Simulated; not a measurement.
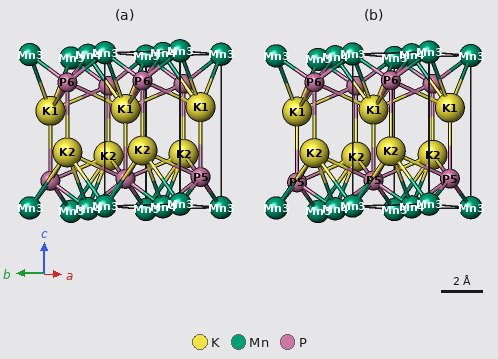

The structure of crystalline KMnP (set up in P4/nmm) before (left) and after (right) a relaxation, at one scale.

Style: ball-and-stick. Shown: the cell of the calculation, repeated 1 × 2 × 1 with one cell outlined, from a free direction.

Level of theory: DFT r2SCAN, scalar-relativistic, plane waves, PAW.

The input:
```yaml
crystal:
  lattice:
    - [4.275, 0.0, 0.0]
    - [0.0, 4.275, 0.0]
    - [0.0, 0.0, 7.668]
  atoms:
    - { symbol: K, position: [0.5, 0.0, 0.644] }
    - { symbol: K, position: [0.0, 0.5, 0.356] }
    - { symbol: Mn, position: [0.0, 0.0, 0.0], spin: 4.62 }
    - { symbol: Mn, position: [0.5, 0.5, 0.0], spin: 4.62 }
    - { symbol: P, position: [0.5, 0.0, 0.188] }
    - { symbol: P, position: [0.0, 0.5, 0.812] }
basis:
  ecutwfc: 500
kpoints:
  mp_grid: { grid: [8, 8, 6] }
hamiltonian:
  xc: r2scan
scf:
  occupations: { method: gaussian, width: 0.1 }
output:
  forces: true
  stress: true
  eigenvalues: true
  populations: true
  write_density: true
  write_potential: true
  elf: true
  volumetric_format: npy
magnetization:
  spin_polarized: true
relax:
  adjacent_minimum: "off"
  f_tol: 0.005
  max_steps: 80
  cell: { stress_tol: 0.05 }
```

Launched with:
```bash
dft run input.yaml --threads 1 --pin off --max-ram 2560MiB --backend cpu --events-out ev --progress --plain --runs-dir out
```

**Summarise the run.**

After 3 accepted moves (4 points after the start) the energy has fallen by 38.6 meV per cell of the calculation. Largest force component: 0.35 eV/Å at the start, 0.0014 eV/Å at the end. The pressure goes from 0.62 to 0.00 GPa. At 1 point the geometry stayed and the basis and grid were re-selected for the new cell (energy shift of 1.1 meV per cell of the calculation at most each time). The largest moves relative to the cell, 0.063 Å, are those of P5 and P6. P6 goes along +c. By element the largest moves are P 0.063 Å, K 0.012 Å. Mn stays in place. The volume changes by +2.7 %, with a = b 4.275 → 4.351 Å (+1.8 %), c 7.668 → 7.603 Å (−0.8 %). Near-neighbour distances that change, for instance: K1–P6 3.286 → 3.351 Å, K1–P5 3.497 → 3.542 Å, Mn3–P5 2.578 → 2.569 Å. The space group stays P4/nmm (No. 129). The run may lie on a higher electronic state than the lowest, so the end point isn't shown to be the ground-state structure.

Cost: the r2SCAN cell relaxation behind this (6 atoms in its input) took 12 min of wall time on one thread of Intel Xeon Platinum 8259CL (Skylake/Cascade Lake). The host was shared with other jobs. The program was a development build.
